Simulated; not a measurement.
**Two runs on Co**

System: Co (4 atoms in the cell).
Method of run 1: Kohn-Sham DFT of a periodic cell, revPBE, built-in PAW, spin-polarised.

The structure derives from a Materials Project entry. Text and figures count atoms from 1; the logs count them from 0 in places.

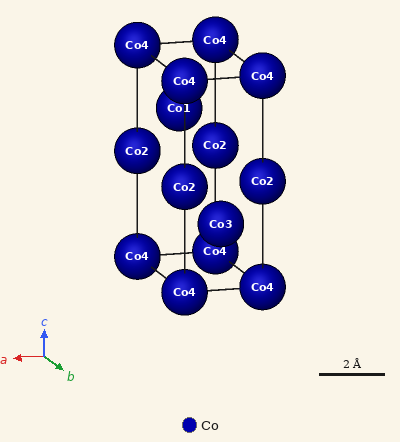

Fig. 1: The structure (spheres-only view of the cell of the calculation, seen at an oblique angle; atoms are numbered from 1 in the order of the input).

**Input file, run 1**
```yaml
crystal:
  lattice:
    - [2.4539803297, 0.0, 0.0]
    - [-1.2269901649, 2.125209306, 0.0]
    - [0.0, 0.0, 8.033948716]
  atoms:
    - { symbol: Co, position: [0.6666666667, 0.3333333333, 0.75], spin: 2.0 }
    - { symbol: Co, position: [0.0, 0.0, 0.5], spin: 2.0 }
    - { symbol: Co, position: [0.3333333333, 0.6666666667, 0.25], spin: 2.0 }
    - { symbol: Co, position: [0.0, 0.0, 0.0], spin: 2.0 }
hamiltonian:
  xc: revpbe
  pseudopotentials: { kind: paw }
magnetization:
  spin_polarized: true
kpoints:
  mp_grid: { grid: [12, 12, 4] }
scf:
  occupations: { method: fermi_dirac, width: 0.05 }
output:
  forces: true
  stress: true
  eigenvalues: true
```

Command:
```bash
dft run input.yaml --threads 2 --pin off --max-ram 5120MiB --backend cpu --events-out ev --progress --plain --runs-dir out
```

Hardware: 2 threads of Arm Neoverse N1, 24 GiB of memory available, shared host.

**Output, shortened to warnings, some set-up lines, iterations and results (run 1)**
```
Basis set: ecut = 420 eV, 777 PW (Γ), exchange–correlation on 36×36×108 points (8 copies of the dense FFT grid, shifted against one another)
Symmetry: 24 space group operations
k-points: 57 of 576
Initial density: superposition of atomic densities (chi_scale 0.1, normalization cell)
[...]
SCF iter   1: F=—  HF=-20516.983310 eV  |F-HF|=—  |Δ(HF+E_count)|=         —  Δρ=8.41e-2 (↑5.80e-2 ↓8.41e-2)  dr2=4.77e0  dr2_m=1.33e-1  M=6.994 μB ∫|m|=7.260 μB  β_m=0.30  …
SCF iter   2: F=—  HF=-20515.565054 eV  |F-HF|=—  |Δ(HF+E_count)|=    1.42e0  Δρ=3.24e-2 (↑1.24e-2 ↓3.24e-2)  dr2=3.44e-1  dr2_m=1.27e-1  M=7.017 μB ∫|m|=7.370 μB  β_m=0.35  …
SCF iter   3: F=—  HF=-20516.787568 eV  |F-HF|=—  |Δ(HF+E_count)|=    1.22e0  Δρ=1.67e-2 (↑1.67e-2 ↓9.69e-3)  dr2=3.15e-2  dr2_m=4.52e-2  M=6.912 μB ∫|m|=7.353 μB  β_m=0.56  …
SCF iter   4: F=—  HF=-20518.043257 eV  |F-HF|=—  |Δ(HF+E_count)|=    1.26e0  Δρ=1.40e-2 (↑1.40e-2 ↓1.23e-2)  dr2=1.38e-1  dr2_m=5.74e-3  M=6.739 μB ∫|m|=7.270 μB  β_m=0.56  …
SCF iter   5: F=—  HF=-20518.373497 eV  |F-HF|=—  |Δ(HF+E_count)|=   3.30e-1  Δρ=5.29e-3 (↑5.29e-3 ↓3.98e-3)  dr2=2.13e-2  dr2_m=1.18e-3  M=6.641 μB ∫|m|=7.217 μB  β_m=0.68  …
[... 5 lines ...]
SCF iter  11: F=—  HF=-20518.427362 eV  |F-HF|=—  |Δ(HF+E_count)|=   2.32e-7  Δρ=5.85e-5 (↑1.79e-5 ↓5.85e-5)  dr2=1.55e-6  dr2_m=2.12e-7  M=6.572 μB ∫|m|=7.192 μB  β_m=0.98  …
SCF iter  12: F=—  HF=-20518.427362 eV  |F-HF|=—  |Δ(HF+E_count)|=   1.54e-9  Δρ=1.52e-5 (↑1.28e-5 ↓1.52e-5)  dr2=1.84e-7  dr2_m=4.52e-9  M=6.572 μB ∫|m|=7.192 μB  β_m=0.89  …
SCF iter  13: F=—  HF=-20518.427362 eV  |F-HF|=—  |Δ(HF+E_count)|=   2.40e-8  Δρ=3.99e-6 (↑1.46e-6 ↓3.99e-6)  dr2=5.52e-9  dr2_m=9.04e-10  M=6.572 μB ∫|m|=7.192 μB  β_m=0.95  …
SCF iter  14: F=-20518.427362 eV  HF=-20518.427362 eV  |F-HF|=4.46e-9  |Δ(HF+E_count)|=  5.78e-10  Δρ=2.61e-6 (↑1.54e-6 ↓2.61e-6)  dr2=4.95e-9  dr2_m=2.42e-10  M=6.572 μB …
SCF 1 converged in 14 iterations: F = -20518.427362 eV  dr2 = 4.95e-9
SCF converged after 14 iterations
Magnetization: 6.5725 μB (37.2862 up, 30.7138 down)
Absolute magnetization: 7.1942 μB (∫|ρ↑−ρ↓|, with the PAW one-centre terms)
Spin contamination: 0.1079 ħ² per cell (⟨S²⟩ above its minimum at these occupations)
Per-site moments (μB) at R_I (Å): [(1.7258188559697352, 1.0122668860232764), (1.7029768545160135, 1.0122668860232764), (1.7258188559697347, 1.0122668860232764), (1.7029768545160149, 1.0122668860232764)]
Free energy (F): -20518.427362 eV
Harris-Foulkes:  -20518.427362 eV  (|F-HF|=4.46e-9)
Internal energy: -20518.394563 eV  (E = F + TS)
E sigma→0 (E₀):  -20518.410962 eV
Entropy (-TS):   -0.032799 eV (-8.200 meV/atom)
Fermi energy:    19.669883 eV
--- Per-component energies (eV) ---
  E_band       = -920.632660
  E_kinetic    = 1818.629293
  E_local      = -11125.596173  (includes V_loc(G=0)·N_el)
  E_nonlocal   = 1814.079590
  E_hartree    = 4674.439510
  E_xc         = -638.279884
  E_vxc        = -822.918501  (∫ρ·V_xc dr)
  E_paw        = -6074.936487  (= ΣΔE_a)
  E_vpaw       = -1953.713197  (= ΣTr[D̂ρ^β])
  E_aug_tail   = 0.000389  (compensation charges beyond the density's cutoff)
  E_ewald      = -10986.598987
  E_core_change = -0.131816  (= ΣΔE_core)
  E_smearing   = -0.032799  (= −TS)
  E_closure    = 0.000000  (closes the sum)
  Σ components = -20518.427362   (vs F -20518.427362, Δ=0.00e0)
--- Forces (eV/Å), atoms counted from 1 ---
  atom   1  Co     0.00000000     0.00000000     0.00000000
  atom   2  Co     0.00000000     0.00000000     0.00000000
  atom   3  Co    -0.00000000     0.00000000     0.00000000
  atom   4  Co     0.00000000     0.00000000     0.00000000
  max |Σ_I F_I| component: 1.04e-17 eV/Å
--- Stress (GPa, compression-positive) ---
       15.403701      -0.000000       0.000000
       -0.000000      15.403701       0.000000
        0.000000       0.000000      11.284144
  P = ⅓ Tr σ = 14.0305 GPa (140.305 kbar)
```

The input of run 2 differs as follows (lines with − go, lines with + come):
```diff
-  xc: revpbe
+  xc: pbesol
+  dispersion: d3bj
```

What does this change do to the results?

The total energies belong to different models, so their difference says nothing on which is more stable or more accurate. The net moment of the cell goes from 6.57 to 6.49 μB. The pressure goes from 14.03 to −7.41 GPa. The functional changes from revPBE to PBEsol. The number of SCF iterations is the same.

**Output, shortened to warnings, some set-up lines, iterations and results (run 2)**
```
Basis set: ecut = 420 eV, 777 PW (Γ), exchange–correlation on 36×36×108 points (8 copies of the dense FFT grid, shifted against one another)
Symmetry: 24 space group operations
k-points: 57 of 576
Initial density: superposition of atomic densities (chi_scale 0.1, normalization cell)
[...]
SCF iter   1: F=—  HF=-20372.872737 eV  |F-HF|=—  |Δ(HF+E_count)|=         —  Δρ=9.12e-2 (↑7.64e-2 ↓9.12e-2)  dr2=6.51e0  dr2_m=9.91e-2  M=6.886 μB ∫|m|=7.122 μB  β_m=0.30  …
SCF iter   2: F=—  HF=-20370.680959 eV  |F-HF|=—  |Δ(HF+E_count)|=    2.19e0  Δρ=3.46e-2 (↑1.28e-2 ↓3.46e-2)  dr2=4.84e-1  dr2_m=1.11e-1  M=6.977 μB ∫|m|=7.287 μB  β_m=0.35  …
SCF iter   3: F=—  HF=-20371.808395 eV  |F-HF|=—  |Δ(HF+E_count)|=    1.13e0  Δρ=1.53e-2 (↑1.53e-2 ↓9.58e-3)  dr2=2.78e-2  dr2_m=3.79e-2  M=6.868 μB ∫|m|=7.252 μB  β_m=0.53  …
SCF iter   4: F=—  HF=-20373.079510 eV  |F-HF|=—  |Δ(HF+E_count)|=    1.27e0  Δρ=1.25e-2 (↑1.25e-2 ↓1.20e-2)  dr2=1.16e-1  dr2_m=5.53e-3  M=6.698 μB ∫|m|=7.150 μB  β_m=0.53  …
SCF iter   5: F=—  HF=-20373.465387 eV  |F-HF|=—  |Δ(HF+E_count)|=   3.86e-1  Δρ=4.66e-3 (↑4.16e-3 ↓4.66e-3)  dr2=2.00e-2  dr2_m=1.02e-3  M=6.577 μB ∫|m|=7.066 μB  β_m=0.77  …
[... 5 lines ...]
SCF iter  11: F=—  HF=-20373.517308 eV  |F-HF|=—  |Δ(HF+E_count)|=   2.77e-7  Δρ=9.79e-5 (↑1.52e-5 ↓9.79e-5)  dr2=3.59e-6  dr2_m=7.82e-7  M=6.491 μB ∫|m|=7.011 μB  β_m=0.86  …
SCF iter  12: F=—  HF=-20373.517309 eV  |F-HF|=—  |Δ(HF+E_count)|=   2.92e-7  Δρ=3.32e-5 (↑8.40e-6 ↓3.32e-5)  dr2=5.46e-7  dr2_m=7.51e-8  M=6.491 μB ∫|m|=7.011 μB  β_m=0.88  …
SCF iter  13: F=—  HF=-20373.517309 eV  |F-HF|=—  |Δ(HF+E_count)|=   2.53e-9  Δρ=7.29e-6 (↑1.73e-6 ↓7.29e-6)  dr2=2.34e-8  dr2_m=4.24e-9  M=6.491 μB ∫|m|=7.011 μB  β_m=0.94  …
SCF iter  14: F=-20373.517309 eV  HF=-20373.517309 eV  |F-HF|=2.37e-9  |Δ(HF+E_count)|=   5.14e-9  Δρ=2.38e-6 (↑9.57e-7 ↓2.38e-6)  dr2=3.06e-9  dr2_m=2.54e-10  M=6.491 μB …
SCF 1 converged in 14 iterations: F = -20373.517309 eV  dr2 = 3.06e-9
SCF converged after 14 iterations
Magnetization: 6.4907 μB (37.2454 up, 30.7546 down)
Absolute magnetization: 7.0129 μB (∫|ρ↑−ρ↓|, with the PAW one-centre terms)
Spin contamination: 0.0903 ħ² per cell (⟨S²⟩ above its minimum at these occupations)
Per-site moments (μB) at R_I (Å): [(1.6935878987087156, 1.0122668860232764), (1.672244155840604, 1.0122668860232764), (1.6935878987087156, 1.0122668860232764), (1.6722441558406036, 1.0122668860232764)]
Free energy (F): -20373.517309 eV
Harris-Foulkes:  -20373.517309 eV  (|F-HF|=2.37e-9)
Internal energy: -20373.482503 eV  (E = F + TS)
E sigma→0 (E₀):  -20373.499906 eV
Entropy (-TS):   -0.034805 eV (-8.701 meV/atom)
Fermi energy:    19.375212 eV
--- Per-component energies (eV) ---
  E_band       = -930.614853
  E_kinetic    = 1818.840695
  E_local      = -11124.842335  (includes V_loc(G=0)·N_el)
  E_nonlocal   = 1822.037378
  E_hartree    = 4660.370112
  E_xc         = -632.441287
  E_vxc        = -819.968557  (∫ρ·V_xc dr)
  E_paw        = -5930.024842  (= ΣΔE_a)
  E_vpaw       = -1947.416713  (= ΣTr[D̂ρ^β])
  E_aug_tail   = 0.000256  (compensation charges beyond the density's cutoff)
  E_ewald      = -10986.598987
  E_disp       = -1.577171  (pairwise vdW)
  E_core_change = 0.753677  (= ΣΔE_core)
  E_smearing   = -0.034805  (= −TS)
  E_closure    = 0.000000  (closes the sum)
  Σ components = -20373.517309   (vs F -20373.517309, Δ=0.00e0)
--- Forces (eV/Å), atoms counted from 1 ---
  atom   1  Co     0.00000000     0.00000000     0.00000000
  atom   2  Co    -0.00000000    -0.00000000     0.00000000
  atom   3  Co    -0.00000000    -0.00000000     0.00000000
  atom   4  Co     0.00000000     0.00000000     0.00000000
  max |Σ_I F_I| component: 4.63e-18 eV/Å
--- Stress (GPa, compression-positive) ---
       -6.048756      -0.000000       0.000000
       -0.000000      -6.048756       0.000000
        0.000000       0.000000     -10.127676
  P = ⅓ Tr σ = -7.4084 GPa (-74.084 kbar)
```

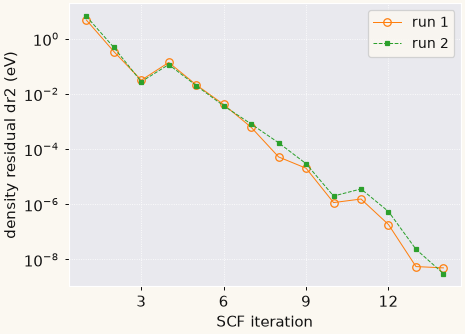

Fig. 2: Convergence of the two runs: density residual dr2 against the SCF iteration. Run 1 takes 14 iterations in all, and run 2 takes 14.

**The two runs side by side**

```csv
quantity,run 1,run 2
outcome,converged,converged
free energy per atom (eV),−5129.6068,−5093.3793
"energy per atom, smearing taken to zero (eV)",−5129.6027,−5093.3750
gap on the mesh (eV),0.00,0.00
net moment of the cell (μB),6.57,6.49
absolute moment of the cell (μB),7.19,7.01
pressure (GPa),14.03,−7.41
largest force (eV/Å),0.000,0.000
SCF iterations,14,14
irreducible k-points,57,57
plane waves at Γ,777,777
wall time (shared host),19 s,20 s
```

For run 1: Points of doubt noted for this run: forces on files of another functional. The cell is under a pressure of 14.0 GPa at this level, so it is not at its volume of zero pressure. For run 2: The cell is under a tension of 7.4 GPa at this level, so it is not at its volume of zero pressure.
